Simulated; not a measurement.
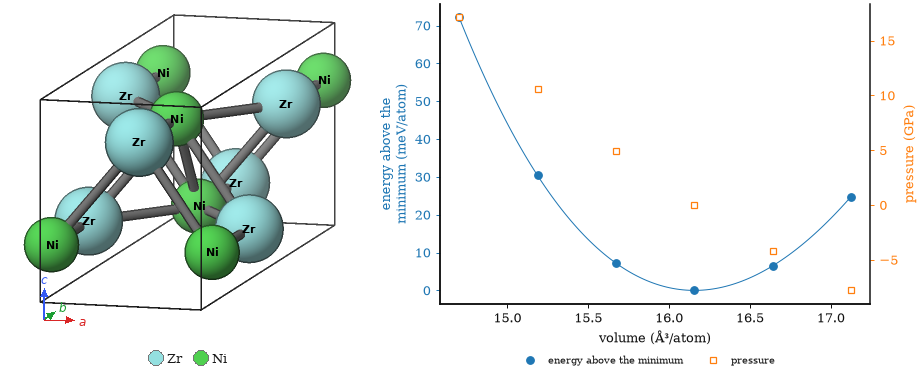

Plotted: energy above the minimum and pressure against volume for ZrNi, space group Cmcm (No. 63). The conventional cell is drawn beside the plot.

Starting cell:
```yaml
crystal:
  lattice:
    - [1.62692, -4.93852, 0.00000]
    - [1.62692, 4.93852, 0.00000]
    - [0.00000, 0.00000, 4.02134]
  atoms:
    - { symbol: Zr, position: [0.63886, 0.36114, 0.25000] }
    - { symbol: Zr, position: [0.36114, 0.63886, 0.75000] }
    - { symbol: Ni, position: [0.91718, 0.08282, 0.25000] }
    - { symbol: Ni, position: [0.08282, 0.91718, 0.75000] }
```

Computed with an electronic-structure code: third-order Birch-Murnaghan fit to density functional energies at scaled volumes of the given relaxed cell, shape and atoms relaxed at each volume (as far as symmetry leaves them free); energies count from the fitted minimum; plane waves with PAW datasets, Γ-centred k mesh. Level: PBEsol, no spin polarisation.

wave cutoff 420 eV; k mesh 14×14×10; occupations Gaussian; smearing width 0.1 eV.

How stiff is the solid, and where is its volume at rest?

Answer. A third-order Birch–Murnaghan fit gives V0 = 16.16 Å³/atom, B0 = 151 GPa and B′ = 4.0.

Read off the course of the pressure.

Answer. It falls from 17.13 GPa at volume 14.701 Å³/atom to −7.78 GPa at 17.124 Å³/atom, and changes sign near 16.16 Å³/atom.

Caveats: no spin polarisation, a magnetic state may lie lower.

The computed values:

```csv
volume (Å³/atom),energy above the minimum (meV/atom),pressure (GPa)
14.701,72.2,17.13
15.186,30.4,10.57
15.670,7.2,4.90
16.155,0.0,0.00
16.640,6.5,-4.20
17.124,24.8,-7.78
```

Of two of the runs behind this (PBEsol fixed-volume relaxation; inputs of 4 atoms), the shorter took 3.3 min of wall time and the longer 8.2 min, on one thread of Arm Neoverse V1 or Intel Xeon at 2.5 GHz (Skylake/Cascade Lake). Launch command: `dft run input.yaml --threads 1 --pin off --max-ram 2560MiB --backend cpu --events-out ev --progress --plain --runs-dir out`. The hosts were shared, so the times are rough. The program was a development build.
